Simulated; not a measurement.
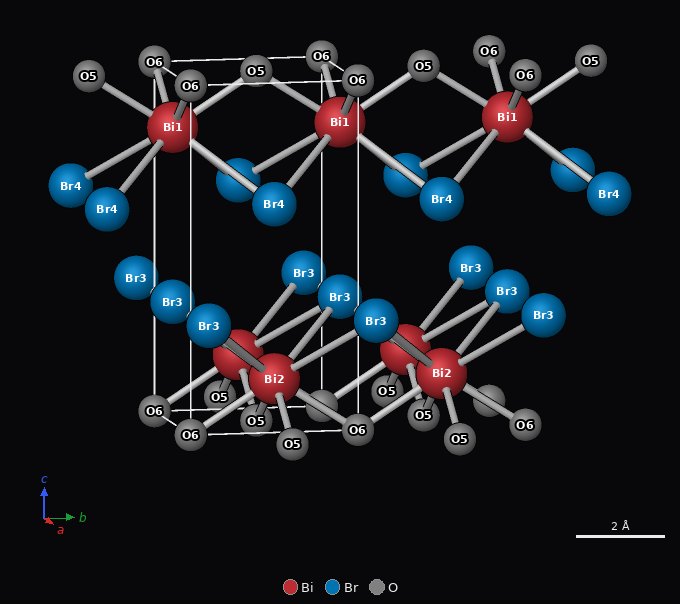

**Figure 1.** The input geometry of run A (ball-and-stick view of the cell of the calculation, repeated 1 × 2 × 1, seen slightly off an axis; bonded neighbours outside the cell are drawn too; atoms are numbered from 1 in the order of the input). An atom can appear more than once, as a periodic image.

# BiBrO: one change and its effect

System: BiBrO (P4/nmm, 6 atoms in the cell).
Method of run A: Kohn-Sham DFT of a periodic cell, PBE with D3(BJ), built-in PAW, no spin polarisation.

The structure derives from an entry of the Crystallography Open Database. Text and figures count atoms from 1; the logs count them from 0 in places.

Input, run A:
```yaml
crystal:
  lattice:
    - [3.916, 0.0, 0.0]
    - [0.0, 3.916, 0.0]
    - [0.0, 0.0, 8.077]
  atoms:
    - { symbol: Bi, position: [0.5, 0.0, 0.846] }
    - { symbol: Bi, position: [0.0, 0.5, 0.154] }
    - { symbol: Br, position: [0.5, 0.0, 0.347] }
    - { symbol: Br, position: [0.0, 0.5, 0.653] }
    - { symbol: O, position: [0.5, 0.5, 0.0] }
    - { symbol: O, position: [0.0, 0.0, 0.0] }
hamiltonian:
  xc: pbe
  pseudopotentials: { kind: paw }
  dispersion: d3bj
kpoints:
  mp_grid: { grid: [7, 7, 4] }
scf:
  occupations: { method: fermi_dirac, width: 0.05 }
output:
  forces: true
  stress: true
relax:
  f_tol: 0.01
  max_steps: 40
  cell: { stress_tol: 0.05 }
```

Command:
```bash
dft run input.yaml --threads 2 --pin off --max-ram 5632MiB --backend cpu --events-out ev --progress --plain --runs-dir out
```

Hardware: 2 threads of AMD EPYC (Zen 5), 16 GiB of memory available, shared host.

Output, shortened to warnings, some set-up lines, iterations and results (run A):
```
Basis set: ecut = 420 eV, 2419 PW (Γ), exchange–correlation on 54×54×108 points (8 copies of the dense FFT grid, shifted against one another)
Symmetry: 16 space group operations
k-points: 30 of 196
Initial density: superposition of atomic densities (neutral atoms: chi_scale 0, normalization atom), corrected by the library's trained network
[...]
SCF iter   1: F=—  HF=-31497.844304 eV  |F-HF|=—  |Δ(HF+E_count)|=         —  Δρ=1.42e-3  dr2=2.56e-3  ethr=1.77e-3  ⟨swp⟩=6.9  Hψ=4744  notcnv=0
SCF iter   2: F=—  HF=-31497.843889 eV  |F-HF|=—  |Δ(HF+E_count)|=   4.15e-4  Δρ=8.17e-4  dr2=1.21e-3  ethr=4.57e-6  ⟨swp⟩=3.0  Hψ=2434  notcnv=0  defer=3
SCF iter   3: F=—  HF=-31497.844341 eV  |F-HF|=—  |Δ(HF+E_count)|=   4.52e-4  Δρ=3.68e-4  dr2=1.81e-4  ethr=2.15e-6  ⟨swp⟩=2.6  Hψ=1669  notcnv=0  defer=3
SCF iter   4: F=—  HF=-31497.844301 eV  |F-HF|=—  |Δ(HF+E_count)|=   3.98e-5  Δρ=1.25e-4  dr2=1.90e-5  ethr=3.24e-7  ⟨swp⟩=2.7  Hψ=1682  notcnv=0  defer=3
SCF iter   5: F=—  HF=-31497.844291 eV  |F-HF|=—  |Δ(HF+E_count)|=   1.04e-5  Δρ=1.56e-5  dr2=2.82e-7  ethr=3.39e-8  ⟨swp⟩=3.0  Hψ=1868  notcnv=0  defer=3
[... 59 lines ...]
SCF iter   6: F=-31497.858524 eV  HF=-31497.858524 eV  |F-HF|=7.28e-12  |Δ(HF+E_count)|=  1.46e-11  Δρ=6.28e-9  dr2=4.60e-14  ethr=1.00e-12  ⟨swp⟩=1.0  Hψ=1020  notcnv=0
SCF iter   7: F=-31497.858524 eV  HF=-31497.858524 eV  |F-HF|=7.28e-12  |Δ(HF+E_count)|=  7.28e-12  Δρ=1.29e-9  dr2=1.04e-15  ethr=1.00e-12  ⟨swp⟩=1.0  Hψ=1020  notcnv=0
SCF iter   8: F=-31497.858524 eV  HF=-31497.858524 eV  |F-HF|=7.28e-12  |Δ(HF+E_count)|=  3.64e-12  Δρ=3.21e-10  dr2=8.59e-17  ethr=1.00e-12  ⟨swp⟩=2.2  Hψ=2625  notcnv=0
SCF 8 converged in 8 iterations: F = -31497.858524 eV  dr2 = 8.59e-17
relax step   8: F+E_penalty+E_count = -31497.85852358 eV  Δ(F+E_penalty+E_count) = -3.712e-4 eV  max|allowed force component| = 9.014e-4 eV/Å  Δτ_max = 0.0000 Å  P = +0.006 …
basis re-selected at this cell: Δ(F+E_penalty+E_count) = -3.712e-4 eV, ΔP = +0.002 GPa vs the last step (what re-selecting the basis moved, of the pressure what is left beyond the Pulay correction that the steps carried, after the strain that the cell walked since its last selection, with what the …
SCF converged after 8 iterations
Free energy (F): -31497.858524 eV
Harris-Foulkes:  -31497.858524 eV  (|F-HF|=7.28e-12)
Internal energy: -31497.858524 eV  (E = F + TS)
E sigma→0 (E₀):  -31497.858524 eV
Fermi energy:    8.501767 eV
--- Per-component energies (eV) ---
  E_band       = -234.707374
  E_kinetic    = 1218.713911
  E_local      = -5465.300099  (includes V_loc(G=0)·N_el)
  E_nonlocal   = 1365.473548
  E_hartree    = 2000.238199
  E_xc         = -981.474375
  E_vxc        = -686.541926  (∫ρ·V_xc dr)
  E_paw        = -26135.372572  (= ΣΔE_a)
  E_vpaw       = -667.533180  (= ΣTr[D̂ρ^β])
  E_aug_tail   = 0.003974  (compensation charges beyond the density's cutoff)
  E_ewald      = -3498.331932
  E_disp       = -1.809178  (pairwise vdW)
  E_smearing   = -0.000000  (= −TS)
  E_closure    = -0.000000  (closes the sum)
  Σ components = -31497.858524   (vs F -31497.858524, Δ=0.00e0)
--- Forces (eV/Å), atoms counted from 1 ---
  atom   1  Bi     0.00000000    -0.00000000     0.00049531
  atom   2  Bi     0.00000000     0.00000000    -0.00049531
  atom   3  Br     0.00000000     0.00000000     0.00090136
  atom   4  Br     0.00000000    -0.00000000    -0.00090136
  atom   5  O      0.00000000    -0.00000000    -0.00000000
  atom   6  O     -0.00000000     0.00000000    -0.00000000
  max |Σ_I F_I| component: 2.79e-17 eV/Å
--- Stress (GPa, compression-positive) ---
        0.002756      -0.000000      -0.000000
       -0.000000       0.002756      -0.000000
       -0.000000      -0.000000       0.012952
  P = ⅓ Tr σ = 0.0062 GPa (0.062 kbar)
--- Relaxed structure (6 steps of the walk, 6 accepted, 2 SCFs on fresh bases) ---
  F+E_penalty+E_count = -31497.85852358 eV   max|allowed force component| = 9.014e-4 eV/Å   (the final SCF, on the basis selected at the relaxed cell)
  cell:  # Å, volume = 125.9784 Å³
    - [3.9349406406774543, -5.0401707009796985e-33, -9.437317747800634e-33]
    - [-4.416059507237371e-33, 3.9349406406774543, -6.051987333258924e-34]
[...]
```

Run B used a changed input.

The two runs side by side:

| quantity | run A | run B |
| --- | --- | --- |
| outcome | converged | converged |
| free energy per atom (eV) | −5249.6431 | −5180.3805 |
| pressure (GPa) | 0.01 | −0.01 |
| volume per atom (Å³) | 21.00 | 19.46 |
| largest force (eV/Å) | 0.001 | 0.001 |
| SCF iterations | 53 | 57 |
| irreducible k-points | 30 | 30 |
| wall time (shared host) | 11 s | 12 s |

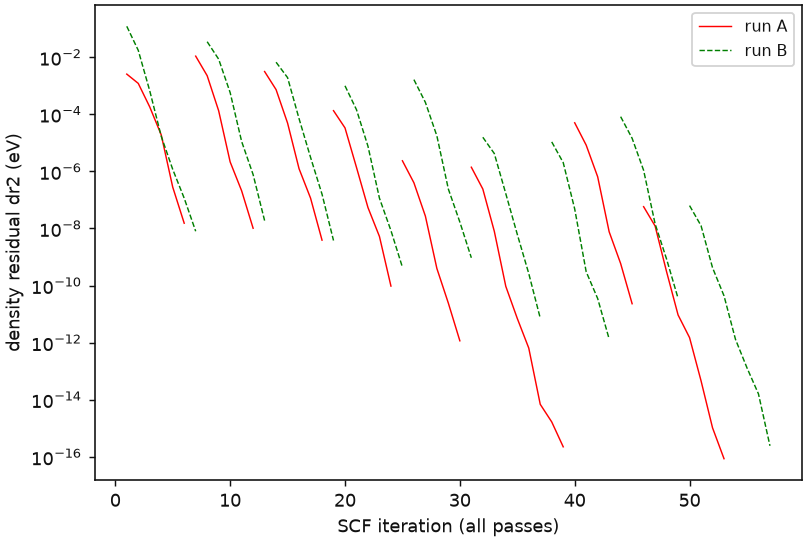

**Figure 2.** Convergence of the two runs: density residual dr2 against the SCF iteration. A break in a curve parts two SCF passes. Run A takes 53 iterations in all, and run B takes 57.

What was changed in the input?

The change (lines with − go, lines with + come):
```diff
-  xc: pbe
+  xc: pbesol
```

The total energies belong to different methods, so their difference says nothing on which is more stable or more accurate. The volume per atom goes from 21.00 to 19.46 Å³. The functional changes from PBE to PBEsol. The SCF takes 57 iterations over all geometry steps against 53.

Output, shortened to warnings, some set-up lines, iterations and results (run B):
```
Basis set: ecut = 420 eV, 2419 PW (Γ), exchange–correlation on 54×54×108 points (8 copies of the dense FFT grid, shifted against one another)
Symmetry: 16 space group operations
k-points: 30 of 196
Initial density: superposition of atomic densities (neutral atoms: chi_scale 0, normalization atom), corrected by the library's trained network
[...]
SCF iter   1: F=—  HF=-31082.258972 eV  |F-HF|=—  |Δ(HF+E_count)|=         —  Δρ=1.04e-2  dr2=1.21e-1  ethr=1.77e-3  ⟨swp⟩=6.9  Hψ=4713  notcnv=0
SCF iter   2: F=—  HF=-31082.234249 eV  |F-HF|=—  |Δ(HF+E_count)|=   2.47e-2  Δρ=3.52e-3  dr2=1.74e-2  ethr=2.17e-4  ⟨swp⟩=2.0  Hψ=1742  notcnv=0  defer=46
SCF iter   3: F=—  HF=-31082.230752 eV  |F-HF|=—  |Δ(HF+E_count)|=   3.50e-3  Δρ=6.96e-4  dr2=6.65e-4  ethr=3.10e-5  ⟨swp⟩=2.1  Hψ=1470  notcnv=0  defer=46
SCF iter   4: F=—  HF=-31082.230685 eV  |F-HF|=—  |Δ(HF+E_count)|=   6.77e-5  Δρ=1.08e-4  dr2=1.70e-5  ethr=1.19e-6  ⟨swp⟩=2.9  Hψ=1484  notcnv=0  defer=46
SCF iter   5: F=—  HF=-31082.230672 eV  |F-HF|=—  |Δ(HF+E_count)|=   1.25e-5  Δρ=3.09e-5  dr2=1.18e-6  ethr=3.03e-8  ⟨swp⟩=2.4  Hψ=1834  notcnv=0  defer=46
[... 65 lines ...]
SCF iter   6: F=-31082.282720 eV  HF=-31082.282720 eV  |F-HF|=1.46e-11  |Δ(HF+E_count)|=  1.09e-11  Δρ=1.26e-8  dr2=1.31e-13  ethr=1.00e-12  ⟨swp⟩=1.0  Hψ=1020  notcnv=0
SCF iter   7: F=-31082.282720 eV  HF=-31082.282720 eV  |F-HF|=3.64e-12  |Δ(HF+E_count)|=  3.64e-12  Δρ=4.22e-9  dr2=1.60e-14  ethr=1.00e-12  ⟨swp⟩=1.0  Hψ=1020  notcnv=0
SCF iter   8: F=-31082.282720 eV  HF=-31082.282720 eV  |F-HF|=1.82e-11  |Δ(HF+E_count)|=  7.28e-12  Δρ=6.10e-10  dr2=2.43e-16  ethr=1.00e-12  ⟨swp⟩=2.1  Hψ=2642  notcnv=0
SCF 9 converged in 8 iterations: F = -31082.282720 eV  dr2 = 2.43e-16
relax step   9: F+E_penalty+E_count = -31082.28272029 eV  Δ(F+E_penalty+E_count) = +5.733e-4 eV  max|allowed force component| = 5.260e-4 eV/Å  Δτ_max = 0.0000 Å  P = -0.007 …
basis re-selected at this cell: Δ(F+E_penalty+E_count) = +5.733e-4 eV, ΔP = -0.004 GPa vs the last step (what re-selecting the basis moved, of the pressure what is left beyond the Pulay correction that the steps carried, after the strain that the cell walked since its last selection, with what the …
SCF converged after 8 iterations
Free energy (F): -31082.282720 eV
Harris-Foulkes:  -31082.282720 eV  (|F-HF|=1.82e-11)
Internal energy: -31082.282720 eV  (E = F + TS)
E sigma→0 (E₀):  -31082.282720 eV
Fermi energy:    9.525778 eV
--- Per-component energies (eV) ---
  E_band       = -180.717225
  E_kinetic    = 1221.287442
  E_local      = -4977.237774  (includes V_loc(G=0)·N_el)
  E_nonlocal   = 1371.006809
  E_hartree    = 1780.885438
  E_xc         = -972.955413
  E_vxc        = -687.390582  (∫ρ·V_xc dr)
  E_paw        = -25729.263960  (= ΣΔE_a)
  E_vpaw       = -670.158036  (= ΣTr[D̂ρ^β])
  E_aug_tail   = 0.004041  (compensation charges beyond the density's cutoff)
  E_ewald      = -3774.689290
  E_disp       = -1.754634  (pairwise vdW)
  E_core_change = 0.434621  (= ΣΔE_core)
  E_smearing   = -0.000000  (= −TS)
  E_closure    = 0.000000  (closes the sum)
  Σ components = -31082.282720   (vs F -31082.282720, Δ=0.00e0)
--- Forces (eV/Å), atoms counted from 1 ---
  atom   1  Bi     0.00000000     0.00000000    -0.00024354
  atom   2  Bi    -0.00000000    -0.00000000     0.00024354
  atom   3  Br    -0.00000000    -0.00000000    -0.00052597
  atom   4  Br     0.00000000     0.00000000     0.00052597
  atom   5  O     -0.00000000    -0.00000000    -0.00000000
  atom   6  O      0.00000000     0.00000000     0.00000000
  max |Σ_I F_I| component: 8.34e-17 eV/Å
--- Stress (GPa, compression-positive) ---
       -0.002895       0.000000      -0.000000
        0.000000      -0.002895       0.000000
       -0.000000       0.000000      -0.015539
  P = ⅓ Tr σ = -0.0071 GPa (-0.071 kbar)
--- Relaxed structure (7 steps of the walk, 7 accepted, 2 SCFs on fresh bases) ---
  F+E_penalty+E_count = -31082.28272029 eV   max|allowed force component| = 5.260e-4 eV/Å   (the final SCF, on the basis selected at the relaxed cell)
  cell:  # Å, volume = 116.7338 Å³
    - [3.8972033712373193, 5.295488916601559e-34, -3.78242067717308e-34]
    - [5.295488916601559e-34, 3.8972033712373193, -1.263713919551518e-85]
[...]
```

For both runs: Spin–orbit coupling is left out, which matters for Bi.
